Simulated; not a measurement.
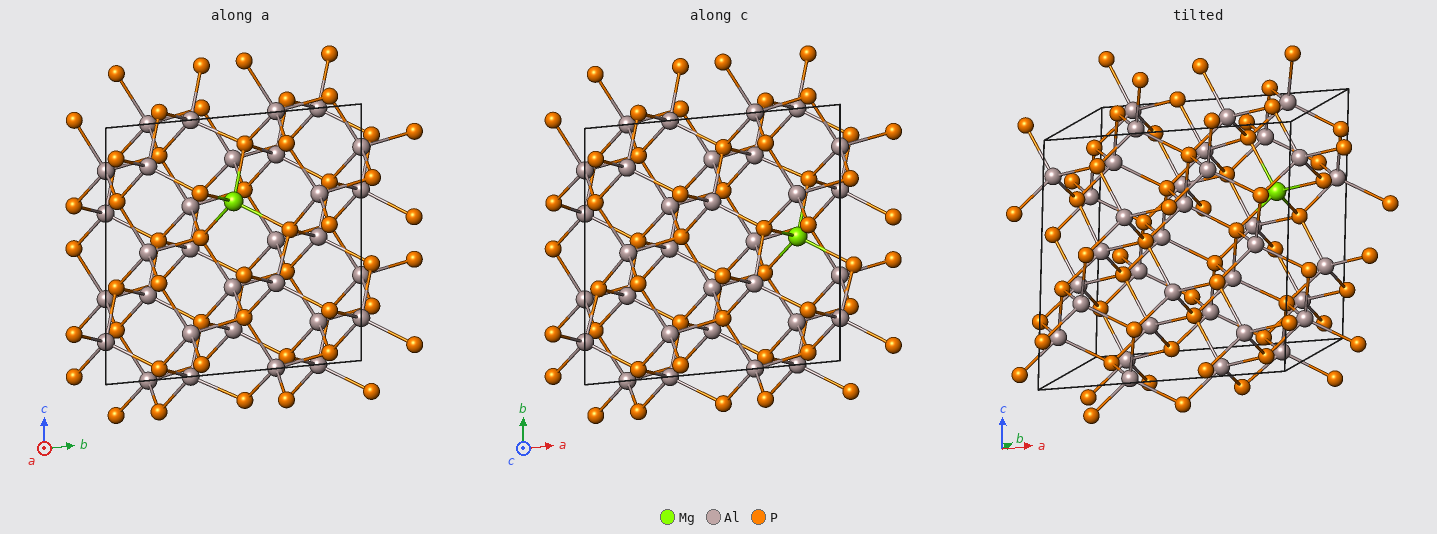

The figure gives a ball-and-stick picture of the atoms, viewed along the a axis, along the c axis and slightly off an axis. One simulation cell is framed, with atoms on its boundary repeated. Some atoms of the next cells are drawn as well. Cell: a = 10.058 Å, b = 10.058 Å, c = 10.058 Å, α = 84.05°, β = 84.05°, γ = 84.05°.

The stoichiometry is MgAl23P24. Space group: R3 (No. 146). Lattice: rhombohedral (trigonal R). Atoms per cell: 48 (1 Mg, 23 Al, 24 P). The Mg atoms are each bonded to four P in a tetrahedral arrangement at about 2.5 Å. Each Al atom is coordinated by four P in a tetrahedral arrangement at about 2.3 to 2.4 Å. Numbers of contacts at bonding distance: P 4. The bonds build a three-dimensional framework.

The structure comes from a structure listed in the Materials Project, repeated into a supercell with a point defect put in. The atoms were relaxed in a fixed cell with DFT PBE, scalar-relativistic, plane waves, PAW.

Run time: a run of the PBE relaxation behind this (48 atoms in its input) took 48 s of wall time on 4 threads of Arm Neoverse V1, with a peak memory of 1.7 GiB. The host was shared with other jobs. The program was a development build.
